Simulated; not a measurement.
**Run report: AlAs, geometry relaxation (part 2 of 2)**

AlAs (slab, 6 atoms in the cell); DFT PBEsol, scalar-relativistic, plane waves, PAW, no spin polarisation; cutoff 420 eV, 7×7×1 k-mesh, Gaussian smearing of 0.05 eV. The structure derives from an entry of the Crystallography Open Database. The input holds or restrains some coordinates. It belongs to a series of runs on one base structure; here: clean slab, lower half held.

Geometry of the input (Å; fractional positions):
```
4.0125  0.0000  0.0000
0.0000  4.0125  0.0000
0.0000  0.0000  24.0932
As 0.0000  0.5000  0.3528
Al 0.5000  0.5000  0.4117
As 0.5000  0.0000  0.4706
Al 0.0000  0.0000  0.5294
As 0.0000  0.5000  0.5883
Al 0.5000  0.5000  0.6472
```

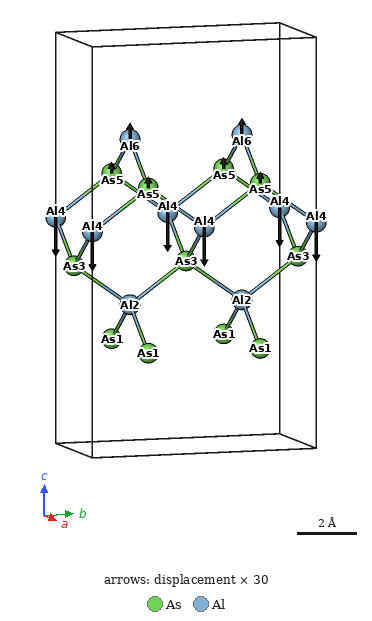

Figure 1. The starting structure with the displacements as black arrows, magnified 30 times (ball-and-stick view of the 1 × 2 repeat of the cell, with the vacuum cut short, seen slightly off an axis). After 2 geometry steps the energy has fallen by 2.4 meV per atom. The largest force component left free by the constraints goes from 0.54 to 0.013 eV/Å. The largest move is that of Al4, 0.046 Å. Largest moves by element: Al 0.046 Å, As 0.014 Å. The cell stays as it was. Among the contacts that change: Al4–As5 2.457 → 2.492 Å, As3–Al4 2.457 → 2.431 Å. Among the angles that change: As5–Al4–As5 109.5° → 107.2°, Al4–As5–Al4 109.5° → 107.2°. (Atoms are counted from 1 in the order of the input.)

```
SCF converged after 7 iterations
Free energy (F): -16011.229868 eV
Harris-Foulkes:  -16011.229868 eV  (|F-HF|=4.32e-9)
Internal energy: -16011.221240 eV  (E = F + TS)
E sigma→0 (E₀):  -16011.225554 eV
Entropy (-TS):   -0.008628 eV (-1.438 meV/atom)
Fermi energy:    -1.103301 eV
Dipole field:    D = 0.062931 V/Å  (p = 0.134909 e·Å, saw-weighted, corrected)
Work function:   Φ+ = 4.5466 eV   Φ− = 6.0628 eV
Levels:          The Fermi level and band energies are counted from a zero that moves with the ramp; work functions are not
--- Per-component energies (eV) ---
  E_band       = -1212.071214
  E_kinetic    = 372.077403
  E_local      = -34489.193479  (includes V_loc(G=0)·N_el)
  E_nonlocal   = -1972.968834
  E_hartree    = 17255.933481
  E_xc         = -348.830258
  E_vxc        = -318.027356  (∫ρ·V_xc dr)
  E_paw        = -6742.970969  (= ΣΔE_a)
  E_vpaw       = 682.554172  (= ΣTr[D̂ρ^β])
  E_aug_tail   = 0.000016  (compensation charges beyond the density's cutoff)
  E_efield     = 0.004245  (sawtooth field / dipole correction)
  E_vefield    = 1.607444  (∫n·V_field dr)
  E_ewald      = 9911.770452
  E_core_change = 2.956703  (= ΣΔE_core)
  E_smearing   = -0.008628  (= −TS)
  E_closure    = 0.000000  (closes the sum)
  Σ components = -16011.229868   (vs F -16011.229868, Δ=0.00e0)
--- Forces (eV/Å), atoms counted from 1 ---
  atom   1  As     0.00000000     0.00000000     0.22028859
  atom   2  Al     0.00000000     0.00000000    -0.51000839
  atom   3  As     0.00000000     0.00000000     0.28966611
  atom   4  Al     0.00000000     0.00000000    -0.00251658
  atom   5  As     0.00000000     0.00000000     0.01254494
  atom   6  Al     0.00000000     0.00000000    -0.00997597
  max |Σ_I F_I| component: 1.29e-6 eV/Å
--- Band table (eV; the first three rows and the last of 16) ---
  k-point 0: bands = ["-36.2624", "-36.2618", "-36.2575", "-36.2283", "-36.2170", "-35.8577", "-35.8518", "-35.8482", "-35.8377", "-35.8280", "-35.6247", "-35.5715", "-35.5710", "-35.4300", "-35.4226", "-13.0769", "-12.2097", "-10.8038", "-6.4309", "-4.5408", "-3.3871", "-3.2909", "-2.4992", "-2.2994", "-2.2594", "-1.2974", "-0.9189", "-0.0191", "0.3075", "0.9506", "1.5281", "1.9986", "2.3519"]
  k-point 1: bands = ["-36.2624", "-36.2617", "-36.2575", "-36.2281", "-36.2171", "-35.8577", "-35.8518", "-35.8483", "-35.8375", "-35.8281", "-35.6245", "-35.5716", "-35.5710", "-35.4300", "-35.4226", "-12.9609", "-12.1338", "-10.7795", "-6.3350", "-4.9225", "-3.5671", "-3.5238", "-3.2816", "-2.4411", "-1.6033", "-1.2905", "-1.2223", "-0.3806", "0.6005", "1.4906", "1.6276", "2.0661", "2.6456"]
  k-point 2: bands = ["-36.2626", "-36.2616", "-36.2575", "-36.2276", "-36.2172", "-35.8577", "-35.8518", "-35.8484", "-35.8369", "-35.8282", "-35.6240", "-35.5717", "-35.5711", "-35.4300", "-35.4226", "-12.6474", "-11.9661", "-10.7457", "-6.2439", "-5.7267", "-4.7168", "-3.6717", "-2.9960", "-2.3236", "-1.8154", "-1.2966", "-1.2705", "-0.9469", "0.4015", "1.2045", "1.7458", "2.4321", "3.6131"]
  k-point 15: bands = ["-36.2627", "-36.2611", "-36.2578", "-36.2262", "-36.2176", "-35.8581", "-35.8508", "-35.8486", "-35.8360", "-35.8286", "-35.6233", "-35.5717", "-35.5715", "-35.4303", "-35.4216", "-11.6941", "-11.3589", "-10.1501", "-6.6777", "-6.2205", "-5.9671", "-4.4120", "-4.1785", "-3.6906", "-3.3126", "-1.8085", "-1.7326", "-1.1323", "-0.7720", "1.2359", "1.7018", "2.3620", "2.5618"]
--- Relaxed structure (3 steps of the walk, 3 accepted, 0 SCFs on fresh bases) ---
  F+E_penalty+E_count = -16011.22986775 eV   max|allowed force component| = 1.254e-2 eV/Å
  atoms:
    - { symbol: As, position: [0.0, 0.5, 0.3527959719] }
    - { symbol: Al, position: [0.5, 0.5, 0.4116775831] }
    - { symbol: As, position: [0.5, 0.0, 0.4705591944] }
    - { symbol: Al, position: [0.0, 0.0, 0.5275418277002222] }
    - { symbol: As, position: [0.0, 0.5, 0.5888925353923015] }
    - { symbol: Al, position: [0.5, 0.5, 0.6480203045658167] }
```

## Trajectory as extended XYZ (Å, eV, eV/Å), 3 frames, from step=1 to step=3
```
6
Lattice="4.0125 0.0000 0.0000 0.0000 4.0125 0.0000 0.0000 0.0000 24.0932" Properties=species:S:1:pos:R:3:forces:R:3 step=1 energy=-16011.21524
As    0.0000    2.0063    8.5000    0.0000   0.0000   0.2182
Al    2.0063    2.0063    9.9186    0.0000   0.0000  -0.4619
As    2.0063    0.0000   11.3373    0.0000   0.0000   0.4836
Al    0.0000    0.0000   12.7559    0.0000   0.0000  -0.5393
As    0.0000    2.0063   14.1746    0.0000   0.0000   0.2225
Al    2.0063    2.0063   15.5932    0.0000   0.0000   0.0766
6
Lattice="4.0125 0.0000 0.0000 0.0000 4.0125 0.0000 0.0000 0.0000 24.0932" Properties=species:S:1:pos:R:3:forces:R:3 step=2 energy=-16011.22952
As    0.0000    2.0063    8.5000    0.0000   0.0000   0.2205
Al    2.0063    2.0063    9.9186    0.0000   0.0000  -0.5041
As    2.0063    0.0000   11.3373    0.0000   0.0000   0.2994
Al    0.0000    0.0000   12.7138    0.0000   0.0000  -0.0484
As    0.0000    2.0063   14.1846    0.0000   0.0000   0.0680
Al    2.0063    2.0063   15.6163    0.0000   0.0000  -0.0361
6
Lattice="4.0125 0.0000 0.0000 0.0000 4.0125 0.0000 0.0000 0.0000 24.0932" Properties=species:S:1:pos:R:3:forces:R:3 step=3 energy=-16011.22987
As    0.0000    2.0063    8.5000    0.0000   0.0000   0.2203
Al    2.0063    2.0063    9.9186    0.0000   0.0000  -0.5100
As    2.0063    0.0000   11.3373    0.0000   0.0000   0.2897
Al    0.0000    0.0000   12.7102    0.0000   0.0000  -0.0025
As    0.0000    2.0063   14.1883    0.0000   0.0000   0.0125
Al    2.0063    2.0063   15.6129    0.0000   0.0000  -0.0100
```

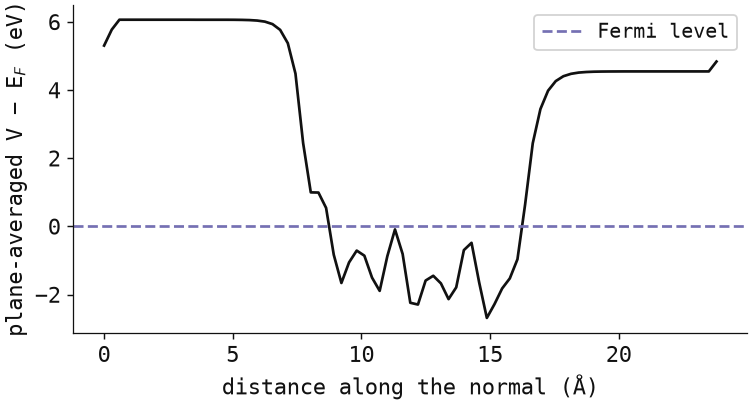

Figure 2. Plane average of the electrostatic potential energy of an electron across the cell, from the Fermi level. The vacuum level lies 4.55 eV above the Fermi level on the upper side and 6.06 eV on the lower.

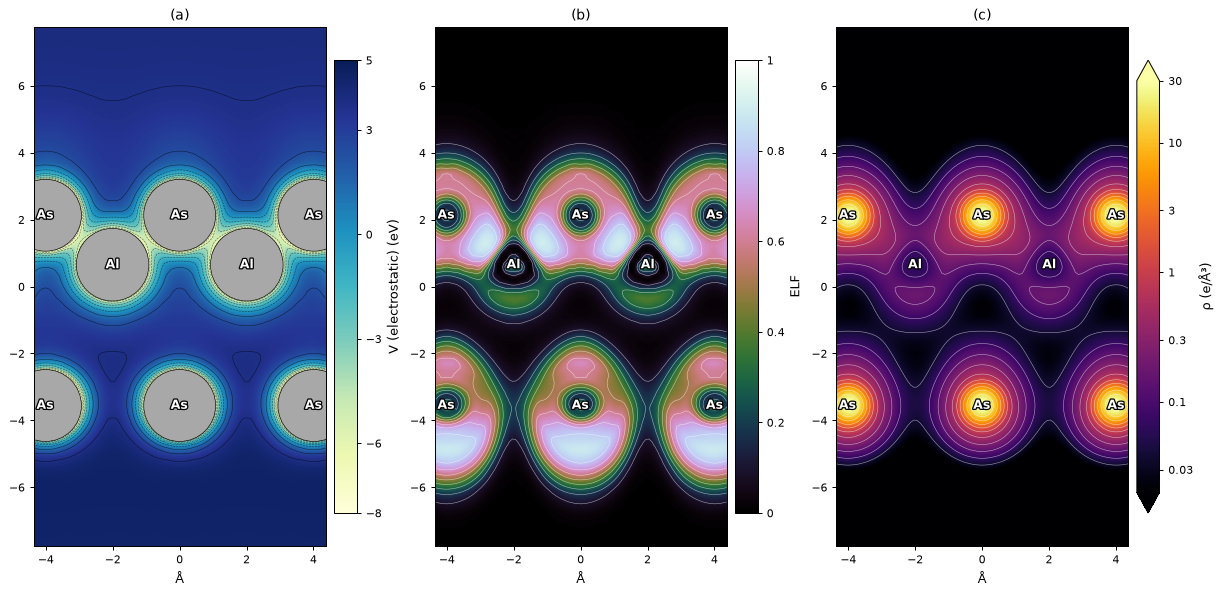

Figure 3. (a) electrostatic potential energy of an electron; (b) electron localisation function; (c) valence electron density on the (100) plane of the calculation cell, a cut from vacuum to vacuum. Grey discs, where drawn, cover atomic cores. Al–As (2.49 Å): ρ is about 0.43 e/Å³ halfway; the ELF peaks at about 0.90 between the atoms (a covalent bond). The density dies away to nearly zero in the vacuum. In a PAW calculation such maps are meaningful between the atoms, not at the nuclei.

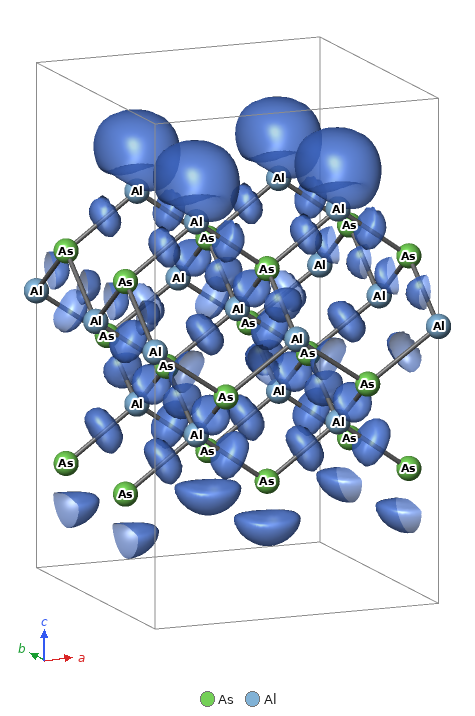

Figure 4. Isosurface of the electron localisation function at 0.8 (blue), seen slightly off an axis. Only the valence region is drawn (cores and ρ < 0.01 e/Å³ removed). Sticks mark near contacts. Al–As (2.49 Å): the ELF peaks at about 0.90 between the atoms, which marks a covalent bond.

Run time: a run of the PBEsol relaxation behind this (6 atoms in its input) took 16 s (wall time) on 2 threads of Intel Xeon 6975P-C (Granite Rapids), with a peak memory of 0.67 GiB. Command: `dft run input.yaml --threads 2 --pin off --max-ram 5120MiB --backend cpu --events-out ev --progress --plain --runs-dir out`. The host was shared with other jobs. The program was a development build.
